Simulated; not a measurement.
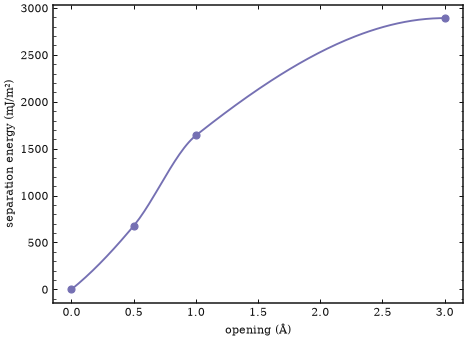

The figure shows the separation energy against opening for GePt, space group Pnma (No. 62).

Structure:
```
CELL_PARAMETERS angstrom
0.00000 -3.74452 0.00000
0.00000 0.00000 -6.19055
11.65427 0.00000 0.00000
ATOMIC_POSITIONS crystal
Ge 0.25000 0.41251 0.35947
Ge 0.25000 0.41251 0.85947
Ge 0.75000 0.58749 0.04623
Ge 0.75000 0.58749 0.54623
Ge 0.75000 0.91251 0.29623
Ge 0.75000 0.91251 0.79623
Ge 0.25000 0.08749 0.10947
Ge 0.25000 0.08749 0.60947
Pt 0.25000 0.80699 0.95374
Pt 0.25000 0.80699 0.45374
Pt 0.75000 0.19301 0.45196
Pt 0.75000 0.19301 0.95196
Pt 0.75000 0.30699 0.20196
Pt 0.75000 0.30699 0.70196
Pt 0.25000 0.69301 0.20374
Pt 0.25000 0.69301 0.70374
```

Computed with an electronic-structure code: rigid opening of a crystal across a plane by lengthening cell vector c along the normal, one cut a cell, unrelaxed, by plane-wave density functional theory with PAW datasets, free energies less that of the undisturbed cell; scalar-relativistic. Level: PBE, no spin polarisation.

- wave cutoff: 420 eV
- k mesh: 10×6×4
- occupations: Gaussian
- smearing width: 0.15 eV
- k shift: (0, 0, 0) (mesh steps)
- start: relaxed
- height of the cut: 0 (fraction of cell vector c)

From this curve and the settings, what does the calculation give for the traction at the same points?

The traction goes from −0.03 GPa at opening 0.0 Å to 1.10 GPa at 3.0 Å, not monotonically, with a high of 20.34 GPa at 0.5 Å.

```json
{"opening (Å)": "0.0", "traction (GPa)": "-0.03"}
{"opening (Å)": "0.5", "traction (GPa)": "20.34"}
{"opening (Å)": "1.0", "traction (GPa)": "16.53"}
{"opening (Å)": "3.0", "traction (GPa)": "1.10"}
```

Timing: 4 of the runs behind this (PBE single point; inputs of 16 atoms) took 2 to 4.8 min of wall time each, on 2 threads of AMD EPYC 7R43 (Zen 3). Launch command: `dft run input.yaml --threads 2 --pin off --max-ram 5120MiB --backend cpu --events-out ev --progress --plain --runs-dir out`. The hosts were shared with other jobs. The program was a development build.
